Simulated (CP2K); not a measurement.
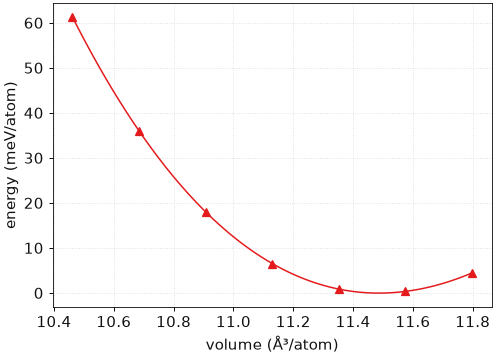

Plotted: energy against volume.

Computed with CP2K 2026.2: DFT in Gaussian orbitals with a plane-wave density, no spin polarisation; energies at scaled volumes of the given cell, shape and fractions fixed, counted from the fit's minimum, third-order Birch-Murnaghan fit. Level: r2SCAN.

**For which of these solids was it computed?**
A. CdSe, F-43m (No. 216)
B. Ta, Fm-3m (No. 225)
C. BePd, Pm-3m (No. 221)

C, BePd: energy from 0.40 meV/atom to 61.24 meV/atom, V0 11.49 Å³/atom, B0 179 GPa. The others give: CdSe, energy from 0.02 meV/atom to 18.08 meV/atom, V0 28.88 Å³/atom, B0 53.2 GPa; Ta, energy from 0.74 meV/atom to 80.04 meV/atom, V0 18.27 Å³/atom, B0 201 GPa.

Cost: 3 timed runs behind this (r2SCAN equation of state) needed 12 to 20 min of wall time each, on one thread of various Arm Neoverse and Intel Xeon processors. The hosts were shared, so the times are rough.
